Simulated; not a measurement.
```yaml
crystal:
  lattice:
    - [4.06000, 0.00000, 0.00000]
    - [0.00000, 4.06000, 0.00000]
    - [0.00000, 0.00000, 4.06000]
  atoms:
    - { symbol: Mn, position: [0.00000, 0.50000, 0.50000] }
    - { symbol: Mn, position: [0.50000, 0.00000, 0.50000] }
    - { symbol: Mn, position: [0.50000, 0.50000, 0.00000] }
    - { symbol: Sn, position: [0.00000, 0.00000, 0.00000] }
    - { symbol: N, position: [0.50000, 0.50000, 0.50000] }
```

Space group Pm-3m; the calculation finds a residual pressure of about −6 GPa at this fixed cell; spin-polarised. Net moment 8.3 μB in the 5-atom cell of the calculation; other magnetic orders weren't tried. Another magnetic order may lie lower.

All numbers below come from DFT PBE, scalar-relativistic, plane waves, PAW.

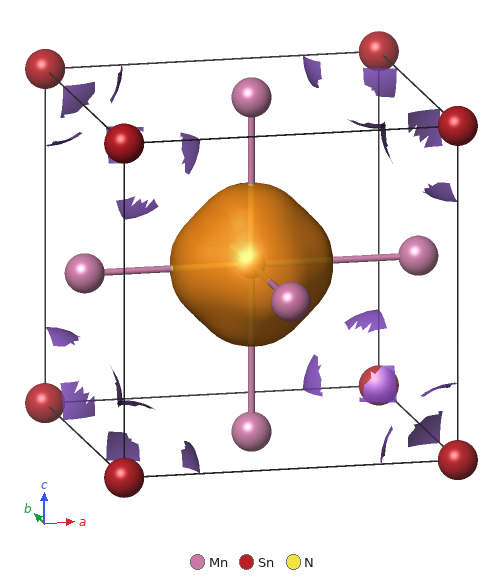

Mn3SnN. Bonding charge density, ρ(crystal) − Σ ρ(neutral atoms): orange surfaces at +0.05 and purple ones at −0.05 e/Å³, in the conventional cell seen slightly off an axis (the regions close to the nuclei are left out). Cores are masked to 0.9 Å (Mn), 0.9 Å (Sn) and 0.6 Å (N).

Core electrons are frozen (PAW), so the fields are smoothed inside the atomic spheres.

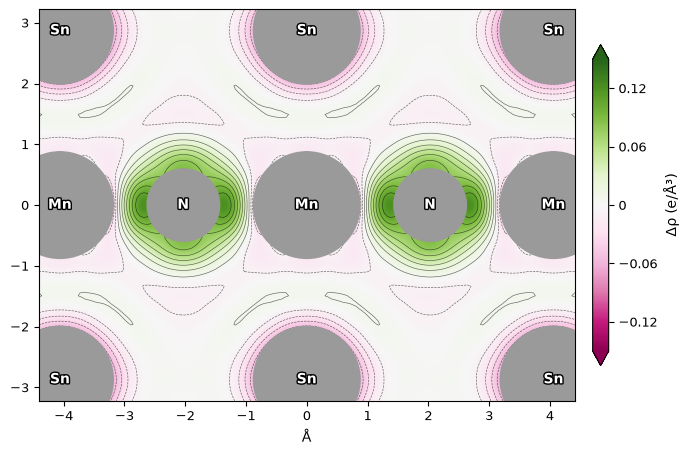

Second picture: a map on the (11̄0) plane of the conventional cell, with grey discs over the atomic cores.

Q: What does the deformation density say about the bonding?

A: Mn–N (2.03 Å): Δρ is +0.04 e/Å³ at the midpoint (close to a masked core, so read it with care).
Mn–Mn (2.87 Å): Δρ is −0.010 e/Å³ at the midpoint (this contact isn't in the plane drawn).
Mn–Sn (2.87 Å): Δρ is +0.007 e/Å³ at the midpoint.
Over the whole cell, outside the masked cores, the largest gain, 0.12 e/Å³, lies 0.7 Å from a nitrogen nucleus and 1.3 Å from a manganese one, and the largest loss lies at the edge of the masked core of Sn.
The rearranged charge, half the integral of |Δρ|, is about 0.13 e an atom.
Bader charges: Mn +0.61, Sn −0.32 and N −1.52 e.

Caution: this solution isn't shown to be the electronic ground state.

The run took 38 s on 2 threads of Arm Neoverse V2, on a shared host, peak memory 0.64 GiB.
